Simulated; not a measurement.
Ti (slab)

Input file:

```
crystal:
  lattice:
    - [2.8192036111, 0.0, 0.0]
    - [-0.939734537, 2.6579706546, 0.0]
    - [0.0, 0.0, 19.826380336]
  atoms:
    - { symbol: Ti, position: [0.5, 0.5, 0.2017514005] }
    - { symbol: Ti, position: [0.0, 0.0, 0.3111715305] }
    - { symbol: Ti, position: [0.5, 0.5, 0.4199647235] }
basis:
  ecutwfc: 420
kpoints:
  mp_grid: { grid: [10, 10, 1] }
hamiltonian:
  xc: pbe
  pseudopotentials: { kind: paw, paw: { folder: soft_1 } }
scf:
  occupations: { method: gaussian, width: 0.1 }
output:
  forces: true
  eigenvalues: true
  write_density: true
  write_potential: true
  elf: true
  volumetric_format: npy
efield:
  axis: 3
  dipole_correction: true
  ramp_width: 0.04
```

Launched as:

```sh
dft run input.yaml --threads 1 --pin off --max-ram 3072MiB --backend cpu --events-out ev --progress --plain --runs-dir out
```

Computed without spin polarisation; PAW files of the earlier set (soft_1).

The calculation used an electronic-structure code, DFT PBE, scalar-relativistic, plane waves, PAW.

Q: Predict the valence pseudo-density and electron localisation function between the atoms.

A: Ti–Ti (2.82 Å): ρ is about 0.19 e/Å³ halfway; the ELF is about 0.20 at the midpoint (no shared electron pair shows on this line).

Q: Does the calculation make it a metal, or give it a gap?

A: It has no gap at the Fermi level at this level of theory.

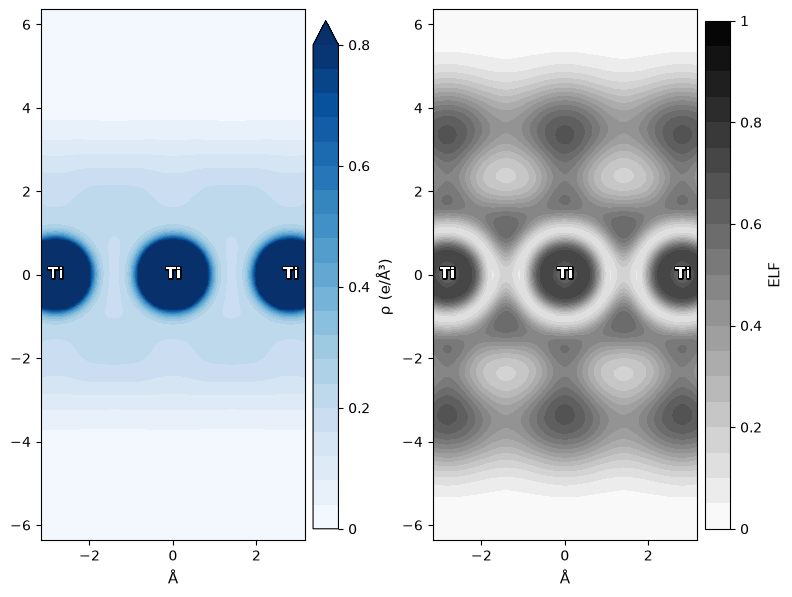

Computed valence pseudo-density and electron localisation function on the (010) plane of the calculation cell, a cut from vacuum to vacuum, in this order. 

The density is the valence pseudo-density of a PAW calculation; it isn't the true density close to the nuclei.

Run time: a run of the PBE single point behind this (3 atoms in its input) needed 22 s on one thread of Arm Neoverse V2, with a peak memory of 0.36 GiB. The host was shared with other jobs. The program was a development build.
